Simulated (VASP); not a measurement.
## LiF: optical-spectrum calculation (part 1 of 3)

LiF (2 atoms in the cell), computed with Kohn-Sham DFT of a periodic cell, optPBE-vdW, VASP PAW PBE potentials, hard, no spin polarisation (VASP 6.6.1).

The structure derives from an entry of the Crystallography Open Database.

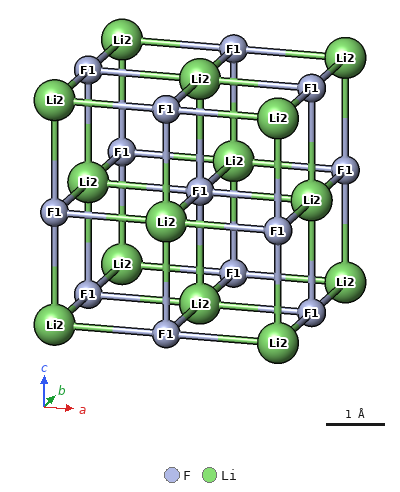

Fig. 1: The input geometry (ball-and-stick view of the cell 4 times as large as that of the calculation, set on its symmetry axes, seen slightly off an axis; atoms are numbered from 1 in the order of the input). Near neighbours in the crystal (not all of them lie inside the picture): F has 6 Li at 2.01 Å; Li has 6 F at 2.01 Å.

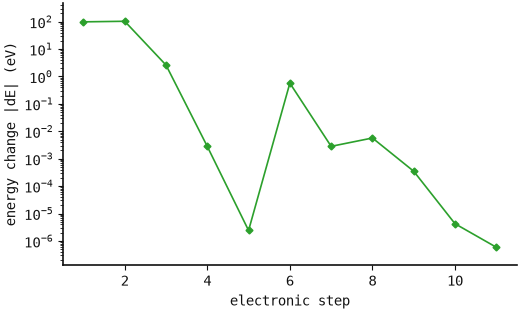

Fig. 2: Convergence of the self-consistent field: energy change |dE| against the electronic step. It takes 11 electronic steps. The density is held fixed in the first few steps, and dE rises again when its update begins.

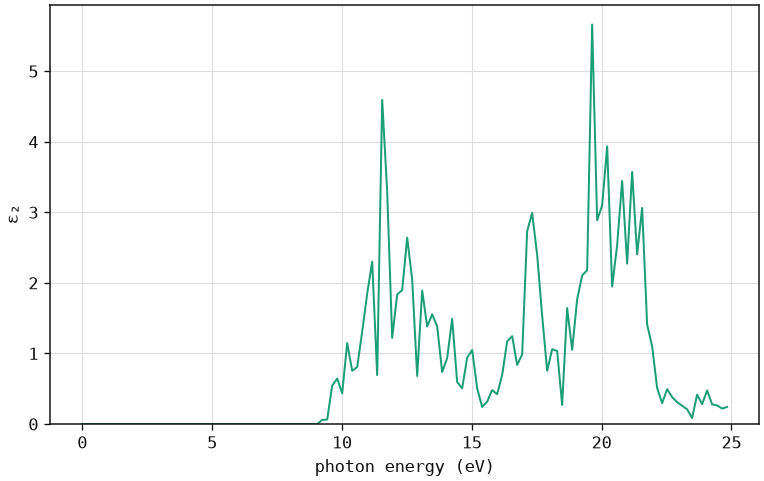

Fig. 3: Imaginary part of the dielectric function (first component that the program prints). The highest peak, 5.7, lies at 19.64 eV.

The input and output of the run follow.

**INCAR**
```
PREC = Accurate
ENCUT = 900
EDIFF = 1E-6
ISMEAR = 0
SIGMA = 0.05
LREAL = F
LASPH = T
NELM = 60
ALGO = Normal
ISIF = 2
LWAVE = F
LCHARG = F
GGA = OR
LUSE_VDW = T
AGGAC = 0.0
LOPTICS = T
NBANDS = 53
NEDOS = 1000
CSHIFT = 0.1
```

**KPOINTS**
```
regular mesh
0
Gamma
  11 11 11
```

**POSCAR**
```
LiF
1.0
    0.0000000000      2.0140000000      2.0140000000
    2.0140000000      0.0000000000      2.0140000000
    2.0140000000      2.0140000000      0.0000000000
F Li
1 1
Direct
    0.5000000000      0.5000000000      0.5000000000
    0.0000000000      0.0000000000      0.0000000000
```

Command:
```bash
cat potpaw_PBE.64/F_h/POTCAR potpaw_PBE.64/Li_sv/POTCAR > POTCAR
mpirun -np 1 vasp_std > vasp.out
```

**OSZICAR**
```
N       E                     dE             d eps       ncg     rms          rms(c)
DAV:   1     0.984881012624E+02    0.98488E+02   -0.53531E+03  5936   0.288E+02
DAV:   2    -0.491578514338E+01   -0.10340E+03   -0.94896E+02  7248   0.111E+02
DAV:   3    -0.752774015541E+01   -0.26120E+01   -0.25948E+01  7152   0.159E+01
DAV:   4    -0.753054995677E+01   -0.28098E-02   -0.28095E-02  6923   0.524E-01
DAV:   5    -0.753055237148E+01   -0.24147E-05   -0.24147E-05  6948   0.155E-02    0.494E+00
DAV:   6    -0.695927252361E+01    0.57128E+00   -0.17907E+00  7092   0.240E+00    0.159E+00
DAV:   7    -0.696209963253E+01   -0.28271E-02   -0.90917E-03  7194   0.338E-01    0.939E-01
DAV:   8    -0.696779878510E+01   -0.56992E-02   -0.13238E-02  6747   0.374E-01    0.119E-01
DAV:   9    -0.696814718880E+01   -0.34840E-03   -0.30085E-04  7207   0.672E-02    0.549E-02
DAV:  10    -0.696815143198E+01   -0.42432E-05   -0.14105E-04  6791   0.264E-02    0.353E-03
DAV:  11    -0.696815202056E+01   -0.58858E-06   -0.18897E-06  7095   0.463E-03
   1 F= -.69681520E+01 E0= -.69681520E+01  d E =-.241692E-12
 imaginary and real dielectric function
```

**Parts of OUTCAR**
```
PREC = Accurate
   ENCUT = 900
   EDIFF = 1E-6
   ISMEAR = 0
   LREAL = F
   LASPH = T
   NELM = 60
   ISIF = 2
   GGA = OR

 ion  position               nearest neighbor table
   1  0.500  0.500  0.500-   2 2.01   2 2.01   2 2.01   2 2.01   2 2.01   2 2.01
   2  0.000  0.000  0.000-   1 2.01   1 2.01   1 2.01   1 2.01   1 2.01   1 2.01

  LATTYP: Found a face centered cubic cell.
 ALAT       =     4.0280000000

  Lattice vectors:

 A1 = (   0.0000000000,   2.0140000000,   2.0140000000)
 A2 = (   2.0140000000,   0.0000000000,   2.0140000000)
 A3 = (   2.0140000000,   2.0140000000,   0.0000000000)

Analysis of symmetry for initial positions (statically):
=====================================================================
 Subroutine PRICEL returns:
 Original cell was already a primitive cell.

 Routine SETGRP: Setting up the symmetry group for a
 face centered cubic supercell.

 Subroutine GETGRP returns: Found 48 space group operations
 (whereof 48 operations were pure point group operations)
 out of a pool of 48 trial point group operations.

The static configuration has the point symmetry O_h .

Analysis of symmetry for dynamics (positions and initial velocities):
=====================================================================
 Subroutine PRICEL returns:
 Original cell was already a primitive cell.

 Routine SETGRP: Setting up the symmetry group for a
 face centered cubic supercell.

 Subroutine GETGRP returns: Found 48 space group operations
 (whereof 48 operations were pure point group operations)
 out of a pool of 48 trial point group operations.

The dynamic configuration has the point symmetry O_h .

 Subroutine INISYM returns: Found 48 space group operations
 (whereof 48 operations are pure point group operations),
 and found     1 'primitive' translations

----------------------------------------------------------------------------------------

                                     Primitive cell

  volume of cell :      16.3384

  direct lattice vectors                    reciprocal lattice vectors
     0.000000000  2.014000000  2.014000000    -0.248262165  0.248262165  0.248262165
     2.014000000  0.000000000  2.014000000     0.248262165 -0.248262165  0.248262165
     2.014000000  2.014000000  0.000000000     0.248262165  0.248262165 -0.248262165

  length of vectors
     2.848226115  2.848226115  2.848226115     0.430002683  0.430002683  0.430002683

  position of ions in fractional coordinates (direct lattice)
     0.500000000  0.500000000  0.500000000
     0.000000000  0.000000000  0.000000000

  ion indices of the primitive-cell ions
   primitive index   ion index
                 1           1
                 2           2

----------------------------------------------------------------------------------------

 KPOINTS: regular mesh

Automatic generation of k-mesh.
 Grid dimensions read from file:
 generate k-points for:   11   11   11

 Generating k-lattice:

  Cartesian coordinates                     Fractional coordinates (reciprocal lattice)
    -0.022569288  0.022569288  0.022569288     0.090909091  0.000000000  0.000000000
     0.022569288 -0.022569288  0.022569288     0.000000000  0.090909091  0.000000000
     0.022569288  0.022569288 -0.022569288     0.000000000  0.000000000  0.090909091

  Length of vectors
     0.039091153  0.039091153  0.039091153

  Shift w.r.t. Gamma in fractional coordinates (k-lattice)
     0.000000000  0.000000000  0.000000000

 Subroutine IBZKPT returns following result:
 ===========================================

 Found     56 irreducible k-points:

 Following reciprocal coordinates:
            Coordinates               Weight
  0.000000  0.000000  0.000000      1.000000
  0.090909  0.000000  0.000000      8.000000
  0.181818  0.000000  0.000000      8.000000
  0.272727  0.000000  0.000000      8.000000
  0.363636  0.000000  0.000000      8.000000
  0.454545  0.000000  0.000000      8.000000
  0.090909  0.090909  0.000000      6.000000
  0.181818  0.090909  0.000000     24.000000
  0.272727  0.090909  0.000000     24.000000
  0.363636  0.090909  0.000000     24.000000
  0.454545  0.090909  0.000000     24.000000
 -0.454545  0.090909  0.000000     24.000000
 -0.363636  0.090909  0.000000     24.000000
 -0.272727  0.090909  0.000000     24.000000
 -0.181818  0.090909  0.000000     24.000000
 -0.090909  0.090909  0.000000     12.000000
  0.181818  0.181818  0.000000      6.000000
  0.272727  0.181818  0.000000     24.000000
  0.363636  0.181818  0.000000     24.000000
  0.454545  0.181818  0.000000     24.000000
 -0.454545  0.181818  0.000000     24.000000
 -0.363636  0.181818  0.000000     24.000000
 -0.272727  0.181818  0.000000     24.000000
 -0.181818  0.181818  0.000000     12.000000
 [... further k-points ...]
   k-points           NKPTS =     56   k-points in BZ     NKDIM =     56   number of bands    NBANDS=     53
   number of dos      NEDOS =   1000   number of ions     NIONS =      2
   total plane-waves  NPLWV =  21952
   dimension x,y,z NGX =    28 NGY =   28 NGZ =   28
   dimension x,y,z NGXF=    56 NGYF=   56 NGZF=   56
   ions per type =               1   1
   NGX,Y,Z   is equivalent  to a cutoff of  16.34, 16.34, 16.34 a.u.
   NGXF,Y,Z  is equivalent  to a cutoff of  32.69, 32.69, 32.69 a.u.
 SYSTEM =  unknown system
   PREC   = accura    normal or accurate (medium, high low for compatibility)
   ISTART =      0    job   : 0-new  1-cont  2-samecut
   ICHARG =      2    charge: 1-file 2-atom 10-const
   ISPIN  =      1    spin polarized calculation?
   LNONCOLLINEAR =      F non collinear calculations
   LSORBIT =      F    spin-orbit coupling
   LASPH  =      T    aspherical Exc in radial PAW
   ENCUT  =  900.0 eV  66.15 Ry    8.13 a.u.   6.97  6.97  6.97*2*pi/ulx,y,z
   NELM   =     60;   NELMIN=  2; NELMDL= -5     # of ELM steps
   EDIFF  = 0.1E-05   stopping-criterion for ELM
   LREAL  =      F    real-space projection
   EDIFFG = 0.1E-04   stopping-criterion for IOM
   NSW    =      0    number of steps for IOM
   IBRION =     -1    ionic relax: 0-MD 1-quasi-New 2-CG
   NFREE  =      0    steps in history (QN), initial steepest desc. (CG)
   ISIF   =      2    stress and relaxation
   ISYM   =      2    0-nonsym 1-usesym 2-fastsym
   POTIM  = 0.5000    time-step for ionic-motion
   TEBEG  =    0.0;   TEEND  =   0.0 temperature during run
   PSTRESS=    0.0 pullay stress
   NELECT =      10.0000    total number of electrons
   NUPDOWN=      -1.0000    fix difference up-down
   EMIN   =  10.00;   EMAX   =-10.00  energy-range for DOS
   EFERMI =   0.00;   METHOD = LEGACY
   ISMEAR =     0;   SIGMA  =   0.05  broadening in eV -4-tet -1-fermi 0-gaus
   EFERMI_NEDOS =   21; number of points for ismear=-14 and -15
   IALGO  =     38    algorithm
   IMIX   =      4    mixing-type and parameters
     AMIX     =   0.40;   BMIX     =  1.00
     AMIX_MAG =   1.60;   BMIX_MAG =  1.00
  volume/ion in A,a.u.               =       8.17        55.13
  Fermi-wavevector in a.u.,A,eV,Ry     =   1.389970  2.626662 26.286674  1.932016
  Thomas-Fermi vector in A             =   2.513950
   LORBIT       =      0    0 simple, 1 ext, 2 COOP (PROOUT), +10 PAW based schemes
   GGA     = OR    functional components
   LHFCALC =     F    Hartree Fock is set to
   AEXX    =    0.0000 exact exchange contribution
   IVDW_NL    =     1    kernel type
   BPARAM     = 6.3000
   IVDW    =     0    specifies the selected vdW correction
   LEPSILON=     F    determine dielectric tensor
   LRPA    =     F    only Hartree local field effects (RPA)
 non-spin polarized calculation
 Gauss-broadening in eV      SIGMA  =   0.05
  energy-cutoff  :      900.00
  volume of cell :       16.34
 maximum number of plane-waves:      1015
   NGX = 13   NGY = 13   NGZ = 13

 number of electron      10.0000000 magnetization

 number of electron       9.9999999 magnetization

 Free energy of the ion-electron system (eV)
  ---------------------------------------------------
  ext. energy  EPLUGINS =         0.00000000
  ---------------------------------------------------
  free energy    TOTEN  =        -6.96815202 eV

  energy without entropy =       -6.96815202  energy(sigma->0) =       -6.96815202

 E-fermi :  -0.4023     XC(G=0):  -9.9797     alpha+bet :-13.6101

 val. band max:       -0.6301501239   @ k =   0.0000   0.0000   0.0000
 cond. band min:       8.6958402595   @ k =   0.0000   0.0000   0.0000
 fundamental gap:      9.3259903835
 Fermi energy:        -0.4022863020

 k-point     1 :       0.0000    0.0000    0.0000
  band No.  band energies     occupation
      1     -41.8420      2.00000
      2     -20.5437      2.00000
      3      -0.6302      2.00000
      4      -0.6302      2.00000
      5      -0.6302      2.00000
      6       8.6958      0.00000
      7      23.5275      0.00000
      8      23.5275      0.00000
      9      23.5275      0.00000
     10      23.8280      0.00000
     11      23.8280      0.00000
     12      23.8280      0.00000
     13      27.1465      0.00000
     14      30.8812      0.00000
     15      30.8812      0.00000
     16      44.1822      0.00000
     17      44.1822      0.00000

 k-point     2 :       0.0909    0.0000    0.0000
  band No.  band energies     occupation
      1     -41.8375      2.00000
      2     -20.5113      2.00000
      3      -0.8660      2.00000
      4      -0.6491      2.00000
      5      -0.6491      2.00000
      6       8.9363      0.00000
      7      21.1073      0.00000
      8      22.3897      0.00000
      9      22.3897      0.00000
     10      24.7763      0.00000
     11      24.7764      0.00000
     12      24.9576      0.00000
     13      29.3650      0.00000
     14      31.6063      0.00000
     15      31.6063      0.00000
     16      43.1107      0.00000
     17      44.3227      0.00000

 k-point     3 :       0.1818    0.0000    0.0000
  band No.  band energies     occupation
      1     -41.8257      2.00000
      2     -20.4228      2.00000
      3      -1.4535      2.00000
      4      -0.6997      2.00000
      5      -0.6997      2.00000
      6       9.5031      0.00000
      7      18.7819      0.00000
      8      21.0190      0.00000
      9      21.0190      0.00000
     10      25.8251      0.00000
     11      25.9541      0.00000
     12      25.9541      0.00000
     13      33.2768      0.00000
     14      33.2768      0.00000
     15      33.5445      0.00000
     16      40.9050      0.00000
     17      44.7452      0.00000

 k-point     4 :       0.2727    0.0000    0.0000
  band No.  band energies     occupation
      1     -41.8101      2.00000
      2     -20.3025      2.00000
      3      -2.1497      2.00000
      4      -0.7634      2.00000
      5      -0.7634      2.00000
      6      10.0586      0.00000
      7      17.2297      0.00000
      8      19.8126      0.00000
      9      19.8126      0.00000
     10      26.9878      0.00000
     11      27.4198      0.00000
     12      27.4198      0.00000
     13      35.0220      0.00000
     14      35.0220      0.00000
     15      37.0547      0.00000
     16      39.7700      0.00000
     17      45.3489      0.00000

 k-point     5 :       0.3636    0.0000    0.0000
  band No.  band energies     occupation
      1     -41.7958      2.00000
      2     -20.1877      2.00000
      3      -2.7394      2.00000
      4      -0.8205      2.00000
      5      -0.8205      2.00000
      6      10.3364      0.00000
      7      16.5117      0.00000
      8      18.9412      0.00000
      9      18.9412      0.00000
     10      28.3945      0.00000
     11      29.0498      0.00000
     12      29.0498      0.00000
     13      35.2700      0.00000
     14      36.1050      0.00000
     15      36.1050      0.00000
     16      44.5315      0.00000
     17      45.4570      0.00000

 [... the levels of 18 k-points are left out ...]

 k-point    24 :      -0.1818    0.1818    0.0000
  band No.  band energies     occupation
      1     -41.8052      2.00000
      2     -20.2528      2.00000
      3      -2.0637      2.00000
      4      -1.3360      2.00000
      5      -0.7057      2.00000
      6      10.5832      0.00000
      7      16.7057      0.00000
      8      19.5210      0.00000
      9      19.8026      0.00000
     10      26.2563      0.00000
     11      26.8020      0.00000
     12      29.6094      0.00000
     13      35.3872      0.00000
     14      35.5507      0.00000
     15      38.7119      0.00000
     16      39.1597      0.00000
     17      43.4525      0.00000

 [... further k-points ...]

 [bands above 17 left out]

------------------------ aborting loop because EDIFF is reached ----------------------------------------

  FORCE on cell =-STRESS in cart. coord.  units (eV):
  Direction    XX          YY          ZZ          XY          YZ          ZX
  --------------------------------------------------------------------------------------
  -------------------------------------------------------------------------------------
  Total        0.0617650      0.0617650      0.0617650      0.0000000      0.0000000      0.0000000
  in kB        6.0568235      6.0568235      6.0568235      0.0000000      0.0000000      0.0000000
  external PRESSURE =       6.0568235 kB  Pullay stress =       0.0000000 kB

 VOLUME and BASIS-vectors are now :
 -----------------------------------------------------------------------------
  energy-cutoff  :      900.00
  volume of cell :       16.34
      direct lattice vectors                 reciprocal lattice vectors
     0.000000000  2.014000000  2.014000000    -0.248262165  0.248262165  0.248262165
     2.014000000  0.000000000  2.014000000     0.248262165 -0.248262165  0.248262165
     2.014000000  2.014000000  0.000000000     0.248262165  0.248262165 -0.248262165

 POSITION                                       TOTAL-FORCE (eV/Angst)
```
